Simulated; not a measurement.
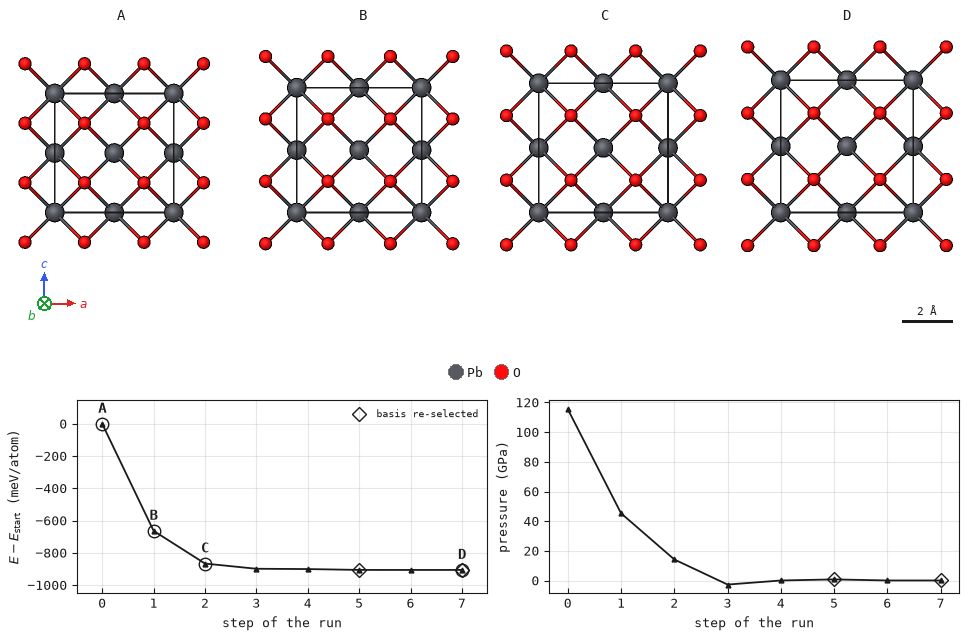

Frames of a relaxation of a crystal of PbO₂ (a generated structure, set up in Fm-3m) (coarse preliminary run), marked on the history of the run. Style: ball-and-stick. Shown: the conventional cell (4 times the calculation's cell), along the b axis. Lengths and directions refer to the drawn axes.

Case: Zr → Pb on all its sites, cell and atoms relaxed.

Method: DFT r2SCAN, scalar-relativistic, plane waves, PAW. Set-up: plane-wave cutoff 500 eV; k-point mesh 8 × 8 × 8; occupations gaussian; smearing width 0.1 eV; no spin polarisation; cell and atoms relaxed; force threshold 0.05 eV/Å; at most 60 steps.

**What happens along the run?**

The energy falls by 906 meV per atom in 5 accepted moves (7 points after the start). All forces vanish by symmetry, so only the cell relaxes. The pressure goes from 115.47 to 0.05 GPa. At 2 points the geometry stayed and the basis and grid were re-selected for the new cell (energy shift of 5.3 meV per atom at most each time). The atoms keep their places relative to the cell (all moves are under 0.005 Å). Cell: a = b = c 4.778 → 5.316 Å (+11.3 %). Volume +37.8 %. Among the contacts that change: O–Pb 2.069 → 2.302 Å. The space group stays Fm-3m (No. 225). Cost: 14 s on 1 thread of Oxide Virtual Turin-like Processor (Zen 5), with other jobs on the host, peak memory 0.48 GiB. Energy changes below include the shifts from bases selected anew. From step 0 to 1: volume +15.3 %, energy −663 meV per atom. From step 1 to 2: volume +11.0 %, energy −203 meV per atom. From step 2 to 7: volume +7.6 %, energy −39.6 meV per atom.

```
step  E − E(0), meV/atom  pressure, GPa  volume, Å³/atom                      note
   0                0.00         115.47            9.088                          
   1             -663.50          45.31           10.483                          
   2             -866.27          14.20           11.633                          
   3             -898.58          -2.71           12.673                          
   4             -900.46           0.04           12.466                          
   5             -905.77           0.77           12.466  same geometry, new basis
   6             -905.89           0.05           12.521                          
   7             -905.91           0.05           12.521  same geometry, new basis
```
